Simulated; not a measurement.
**Geometry relaxation of Ta2Si (part 2 of 2)**

The same run, continued: Ta2Si (I4/mcm, 6 atoms in the cell); DFT r2SCAN, scalar-relativistic, plane waves, PAW, no spin polarisation; cutoff 500 eV, 10×10×10 k-mesh, Gaussian smearing of 0.1 eV. The structure derives from a Materials Project entry.

Geometry of the input (Å; fractional positions):
```
-3.0878  3.0878  2.5236
3.0878  -3.0878  2.5236
3.0878  3.0878  -2.5236
Ta 0.6636  0.8364  0.5000
Ta 0.8364  0.3364  0.1728
Ta 0.3364  0.1636  0.5000
Ta 0.1636  0.6636  0.8272
Si 0.2500  0.2500  0.0000
Si 0.7500  0.7500  0.0000
```

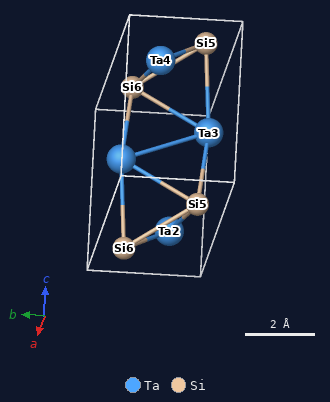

The geometry at step 2 of the log (ball-and-stick view of the cell of the calculation, seen at an oblique angle; atoms are numbered from 1 in the order of the input).

## Output, continued
```
relax step   3: F+E_penalty+E_count = -41059.08160430 eV  Δ(F+E_penalty+E_count) = -4.178e-4 eV  max|allowed force component| = 2.587e-3 eV/Å  Δτ_max = 0.0001 Å  P = -0.004 GPa  Ω = 96.057 Å³  energy of the carried Pulay correction = +5.515e-5 eV  (9 SCF iters, accepted)
Initial wavefunctions: pseudopotential atomic-orbital guess (no wavefunctions were taken with the density)
iter 1 solved again at ethr=1.84e-7 eV; its pass at ethr=3.10e-3 eV (dr2=1.10e-4 eV) is discarded
SCF iter   1: F=—  HF=-41059.081551 eV  |F-HF|=—  |Δ(HF+E_count)|=         —  Δρ=4.97e-6  dr2=3.72e-9  dr2_τ=2.54e-8  ethr=1.84e-7  ⟨swp⟩=3.5  Hψ=25100  notcnv=0
eigensolver tolerance schedule: the retry pair's looser diagonalisation over-reported the residual by 29616.27 of it (diagonalisation noise at an unbounded share of the residual, at the tolerance the schedule requests for it); recorded, not acted on — ethr = c·dr2/N_el stays at c = 1.0e-1
preconditioner: auto → Kerker (q_TF=auto, 2.522 Å⁻¹)  [metal: Δε(μ)=0.006 eV  Ē_g=5.810 eV  σ=0.100 eV  W_gap=0.03  n_scr=18 (ndim 8)  ℏωp=20.0 eV  f_vac=0.000  D(μ)=2.99/eV (n_scr^D=16)]
SCF iter   2: F=—  HF=-41059.081552 eV  |F-HF|=—  |Δ(HF+E_count)|=   2.39e-7  Δρ=2.53e-6  dr2=8.87e-10  dr2_τ=1.35e-9  ethr=6.20e-12  ⟨swp⟩=4.0  Hψ=10961  notcnv=0
SCF iter   3: F=—  HF=-41059.081552 eV  |F-HF|=—  |Δ(HF+E_count)|=  6.91e-10  Δρ=1.08e-6  dr2=1.65e-10  dr2_τ=1.44e-10  ethr=1.48e-12  ⟨swp⟩=2.3  Hψ=6327  notcnv=0
SCF iter   4: F=-41059.081552 eV  HF=-41059.081552 eV  |F-HF|=2.18e-11  |Δ(HF+E_count)|=  1.60e-10  Δρ=3.94e-8  dr2=1.01e-12  dr2_τ=2.46e-13  ethr=1.00e-12  ⟨swp⟩=7.1  Hψ=15466  notcnv=0
SCF 4 converged in 4 iterations: F = -41059.081552 eV  dr2 = 1.01e-12
relax step   4: F+E_penalty+E_count = -41059.08155153 eV  Δ(F+E_penalty+E_count) = +5.276e-5 eV  max|allowed force component| = 2.589e-3 eV/Å  Δτ_max = 0.0000 Å  P = -0.004 GPa  Ω = 96.057 Å³  stress off target by 3.39e-2 GPa  SCF on the basis re-selected at this cell (its energy is not comparable with the rows above)  (4 SCF iters)
basis re-selected at this cell: Δ(F+E_penalty+E_count) = +5.276e-5 eV, ΔP = -0.000 GPa vs the last step (what re-selecting the basis moved, of the pressure what is left beyond the Pulay correction that the steps carried, after the strain that the cell walked since its last selection, with what the two solves' SCF thresholds leave and, on support functions, any second-order correction that the steps lacked; it is no measure of the basis error at this ecutwfc). This SCF's stress stands 3.39e-2 GPa from its target on what of the cell is left free (relax.cell.stress_tol is 5.00e-2 GPa) and its largest allowed force component is 2.59e-3 eV/Å (relax.f_tol is 5.00e-3 eV/Å): within both
SCF converged after 4 iterations
Free energy (F): -41059.081552 eV
Harris-Foulkes:  -41059.081552 eV  (|F-HF|=2.18e-11)
Internal energy: -41059.066598 eV  (E = F + TS)
E sigma→0 (E₀):  -41059.074075 eV
Entropy (-TS):   -0.014954 eV (-2.492 meV/atom)
Fermi energy:    17.548278 eV
--- Per-component energies (eV) ---
  E_band       = -470.381478
  E_kinetic    = 1557.205156
  E_local      = -2481.085258  (includes V_loc(G=0)·N_el)
  E_nonlocal   = 106.787977
  E_hartree    = 890.657542
  E_xc         = -926.437430
  E_vxc        = -995.533086  (∫ρ·V_xc dr)
  E_paw        = -34731.325353  (= ΣΔE_a)
  E_vpaw       = -487.699335  (= ΣTr[D̂ρ^β])
  E_aug_tail   = 0.000326  (compensation charges beyond the density's cutoff)
  E_vtau       = 48.627643  (kinetic-family band-sum trace: ∫τ·v_τ [+ j·A + Jᵃ·Aᵃ] dr)
  E_ewald      = -5471.691571
  E_core_change = -3.177987  (= ΣΔE_core)
  E_smearing   = -0.014954  (= −TS)
  E_closure    = -0.000000  (closes the sum)
  Σ components = -41059.081552   (vs F -41059.081552, Δ=0.00e0)
--- Forces (eV/Å), atoms counted from 1 ---
  atom   1  Ta     0.00258899    -0.00258899     0.00000000
  atom   2  Ta     0.00258899     0.00258899     0.00000000
  atom   3  Ta    -0.00258899     0.00258899     0.00000000
  atom   4  Ta    -0.00258899    -0.00258899     0.00000000
  atom   5  Si     0.00000000     0.00000000     0.00000000
  atom   6  Si     0.00000000     0.00000000     0.00000000
  max |Σ_I F_I| component: 1.39e-17 eV/Å
--- Stress (GPa, compression-positive) ---
        0.010430      -0.000000       0.000000
       -0.000000       0.010430       0.000000
        0.000000       0.000000      -0.033897
  P = ⅓ Tr σ = -0.0043 GPa (-0.043 kbar)
--- Band table (eV; the first three rows and the last of 102) ---
  k-point 0: bands = ["-52.1328", "-52.0902", "-52.0443", "-52.0443", "-18.1937", "-18.1937", "-18.1932", "-18.1429", "-18.1429", "-18.1025", "-18.0919", "-17.9730", "-17.8454", "-17.5890", "-17.5740", "-17.5740", "4.8322", "9.7581", "12.1931", "12.4954", "12.9848", "12.9848", "14.7950", "14.7950", "14.8340", "14.8340", "14.8785", "15.3495", "17.7678", "17.8144", "18.5526", "19.0133", "19.0133", "19.2427", "19.2427", "19.3656"]
  k-point 1: bands = ["-52.1313", "-52.0901", "-52.0459", "-52.0443", "-18.2222", "-18.1942", "-18.1676", "-18.1539", "-18.1431", "-18.0866", "-18.0841", "-17.9795", "-17.8310", "-17.5919", "-17.5891", "-17.5747", "4.9197", "9.8143", "11.9813", "12.0147", "13.2027", "13.4018", "14.6344", "14.7067", "14.8082", "14.8419", "14.9364", "15.3678", "17.5261", "17.8554", "18.4376", "18.6056", "18.8648", "19.3831", "19.7216", "19.7817"]
  k-point 2: bands = ["-52.1270", "-52.0899", "-52.0504", "-52.0443", "-18.2362", "-18.1916", "-18.1794", "-18.1555", "-18.1438", "-18.0681", "-18.0501", "-17.9956", "-17.7955", "-17.6288", "-17.6010", "-17.5765", "5.1665", "9.9719", "11.3366", "11.6392", "13.5401", "13.5981", "14.4571", "14.7076", "14.8332", "14.8801", "15.0637", "15.1543", "17.3419", "17.9578", "18.1490", "18.2245", "18.4787", "19.8047", "20.2705", "20.5706"]
  k-point 101: bands = ["-52.0839", "-52.0839", "-52.0731", "-52.0710", "-18.3660", "-18.3139", "-18.1845", "-18.0960", "-18.0960", "-18.0125", "-17.9337", "-17.8691", "-17.7137", "-17.7137", "-17.6694", "-17.6694", "6.9758", "9.9340", "10.8201", "10.8201", "11.4891", "13.7253", "13.7253", "14.0279", "15.1691", "16.0146", "16.4370", "16.4448", "16.4645", "16.4645", "17.3347", "17.8997", "18.3453", "18.3453", "20.4863", "21.1629"]
--- Relaxed structure (3 steps of the walk, 2 accepted, 1 SCFs on fresh bases) ---
  F+E_penalty+E_count = -41059.08155153 eV   max|allowed force component| = 2.589e-3 eV/Å   (the final SCF, on the basis selected at the relaxed cell)
  cell:  # Å, volume = 96.0574 Å³
    - [-3.0841136453310787, 3.0841136453310787, 2.5247022094893112]
    - [3.0841136453310787, -3.0841136453310787, 2.5247022094893112]
    - [3.0841136453310787, 3.0841136453310787, -2.5247022094893112]
  atoms:
    - { symbol: Ta, position: [0.6635845216105055, 0.8364154783894944, 0.49999999999999994] }
    - { symbol: Ta, position: [0.8364154783894946, 0.3364154783894946, 0.17283095677898913] }
    - { symbol: Ta, position: [0.3364154783894946, 0.1635845216105054, 0.5] }
    - { symbol: Ta, position: [0.1635845216105054, 0.6635845216105055, 0.8271690432210109] }
    - { symbol: Si, position: [0.25, 0.25, 3.657590570838823e-22] }
    - { symbol: Si, position: [0.7499999999999999, 0.7499999999999999, 3.6575905708388526e-22] }
```

## Trajectory as extended XYZ (Å, eV, eV/Å), 4 frames, from step=1 to step=4
```
6
Lattice="-3.0878 3.0878 2.5236 3.0878 -3.0878 2.5236 3.0878 3.0878 -2.5236" Properties=species:S:1:pos:R:3:forces:R:3 step=1 energy=-41059.08119 pressure_GPa=-0.46
Ta    2.0775    1.0103    2.5236    0.0002  -0.0002   0.0000
Ta   -1.0103    2.0775    2.5236    0.0002   0.0002   0.0000
Ta    1.0103    2.0775    0.0000   -0.0002   0.0002   0.0000
Ta    4.0980    1.0103    0.0000   -0.0002  -0.0002   0.0000
Si    0.0000    0.0000    1.2618    0.0000   0.0000   0.0000
Si    0.0000    0.0000    3.7855    0.0000   0.0000   0.0000
6
Lattice="-3.0794 3.0794 2.5234 3.0794 -3.0794 2.5234 3.0794 3.0794 -2.5234" Properties=species:S:1:pos:R:3:forces:R:3 step=2 energy=-41059.08055 pressure_GPa=0.78 accepted=F
Ta    2.0740    1.0054    2.5234   -0.0336   0.0336   0.0000
Ta   -1.0054    2.0740    2.5234   -0.0336  -0.0336   0.0000
Ta    1.0054    2.0740    0.0000    0.0336  -0.0336   0.0000
Ta    4.0849    1.0054    0.0000    0.0336   0.0336   0.0000
Si    0.0000    0.0000    1.2617    0.0000   0.0000   0.0000
Si    0.0000    0.0000    3.7851    0.0000   0.0000   0.0000
6
Lattice="-3.0841 3.0841 2.5247 3.0841 -3.0841 2.5247 3.0841 3.0841 -2.5247" Properties=species:S:1:pos:R:3:forces:R:3 step=3 energy=-41059.08160 pressure_GPa=-0.00
Ta    2.0751    1.0090    2.5247    0.0026  -0.0026   0.0000
Ta   -1.0090    2.0751    2.5247    0.0026   0.0026   0.0000
Ta    1.0090    2.0751    0.0000   -0.0026   0.0026   0.0000
Ta    4.0931    1.0090    0.0000   -0.0026  -0.0026   0.0000
Si    0.0000    0.0000    1.2624    0.0000   0.0000   0.0000
Si    0.0000    0.0000    3.7871    0.0000   0.0000   0.0000
6
Lattice="-3.0841 3.0841 2.5247 3.0841 -3.0841 2.5247 3.0841 3.0841 -2.5247" Properties=species:S:1:pos:R:3:forces:R:3 step=4 energy=-41059.08155 pressure_GPa=-0.00
Ta    2.0751    1.0090    2.5247    0.0026  -0.0026   0.0000
Ta   -1.0090    2.0751    2.5247    0.0026   0.0026   0.0000
Ta    1.0090    2.0751    0.0000   -0.0026   0.0026   0.0000
Ta    4.0931    1.0090    0.0000   -0.0026  -0.0026   0.0000
Si    0.0000    0.0000    1.2624    0.0000   0.0000   0.0000
Si    0.0000    0.0000    3.7871    0.0000   0.0000   0.0000
```

## Summary

- outcome: converged
- space group (tolerance 0.01 Å): I4/mcm (140)
- electrons treated: 60
- free energy: −41059.0816 eV
- Fermi energy: 17.548 eV
- gap on the k-point mesh: none (metallic)
- pressure: 0.00 GPa
- final volume: 96.06 Å³
- largest force (length of the vector) at the end: 0.004 eV/Å
- final cell: a = 5.040 Å, b = 5.040 Å, c = 5.040 Å, α = 104.54°, β = 104.54°, γ = 119.87°
- hardware: 1 thread of Intel Xeon @ 2.50GHz (Skylake/Cascade Lake), 189 GiB of memory available, shared host
- wall time: 5.9 min
- peak memory: 0.89 GiB

## Remarks

Spin–orbit coupling is left out, which matters for Ta.
